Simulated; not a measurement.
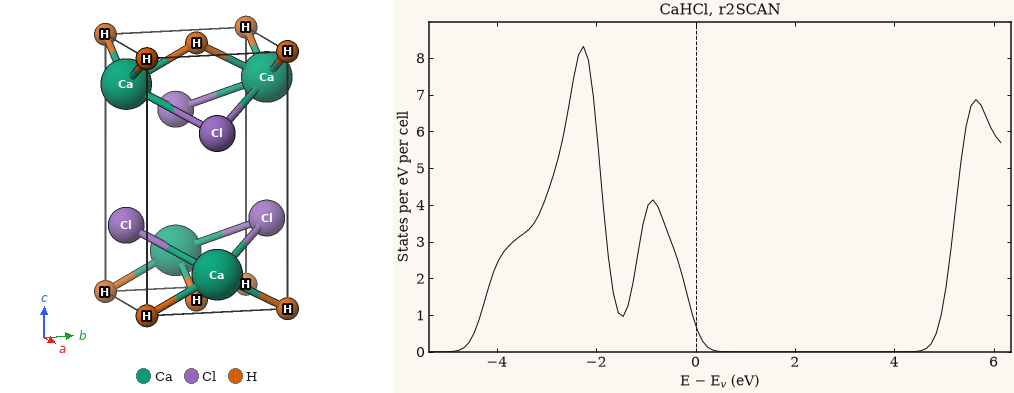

Density of states, beside the structure. Energies are counted from the top of the valence band. The DOS curve is built from the levels of the k mesh with Gaussians 0.55 eV wide, which also blur the band edges; ripples of that width can come from the mesh.

System: CaHCl, space group P4/nmm (No. 129), 6 atoms in the cell; a = 3.851 Å, c = 6.861 Å (tetragonal axes).

Method: r2SCAN, all-electron LAPW, no spin polarisation, no spin-orbit coupling, 7×7×4 k mesh, Fermi-Dirac smearing of 0.05 eV.

> Metal or insulator, going by the density of states?

There is a gap; over the k points computed it is 4.87 eV (direct to within 0.02 eV).

> Where is the tallest peak of the filled states in the window?

Within the window shown, the tallest peak of the filled states lies 2.3 eV under the valence-band top, at about 8.3 states per eV and cell.

Forces of over 1 eV/Å show positions far from the minimum, so gaps and moduli don't describe the material at rest. LDA, GGA and most meta-GGA functionals understate gaps. The cell is at 3 GPa in this functional.

Run time: a run of the r2SCAN band structure behind this (6 atoms in its input) needed 16 s of wall time on 4 threads of Intel Xeon at 2.5 GHz (Skylake/Cascade Lake). Command: `dft run input.yaml --threads 4 --pin off --max-ram 12288MiB --backend cpu --events-out ev --progress --plain --runs-dir out`. The host was shared, and the program was a development build.
